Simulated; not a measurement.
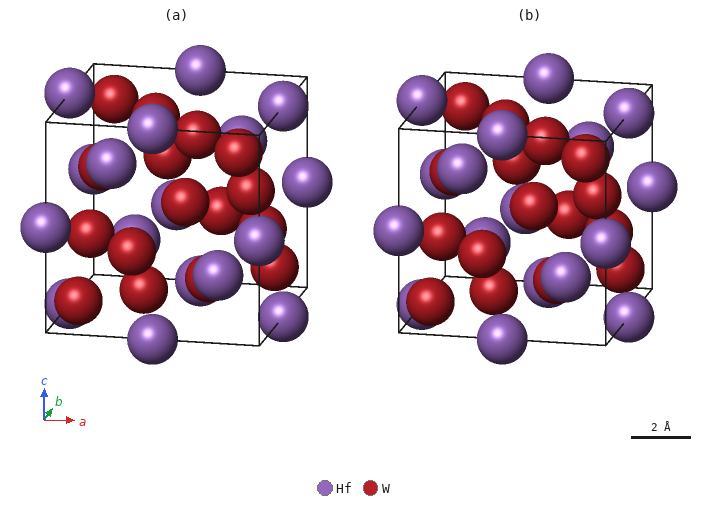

Left: crystalline HfW2 (set up in Fd-3m). Right: the same structure after one change, at the same scale. Style: spheres-only. Shown: the conventional cell (4 times the calculation's cell), slightly off an axis. Lengths and directions refer to the drawn axes.

Level of theory: DFT PBEsol, scalar-relativistic, plane waves, PAW. Settings: plane-wave cutoff 420 eV; k-point mesh 8 × 8 × 8; occupations gaussian; smearing width 0.1 eV; no spin polarisation.

What distinguishes the right structure from the left one?

All lengths are scaled by −3.1 % (volume −9.0 %), the atoms keeping their fractional coordinates. No relaxation follows.

And its effect?

It costs 122 meV per atom. Pressure: 0.0 GPa before, 26.3 GPa after. All forces vanish by symmetry. It is metallic before and after. Among the bonded contacts that change: Hf–Hf 3.266 → 3.165 Å, Hf–W 3.127 → 3.030 Å, W–W 2.666 → 2.584 Å. The space group stays Fd-3m (No. 227).

Cost: of two timed runs behind this (PBEsol single point; inputs of 6 atoms), the shorter took 5.1 s of wall time and the longer 54 s, on one thread of Intel Xeon 6975P-C (Granite Rapids). The hosts were shared with other jobs. The program was a development build.
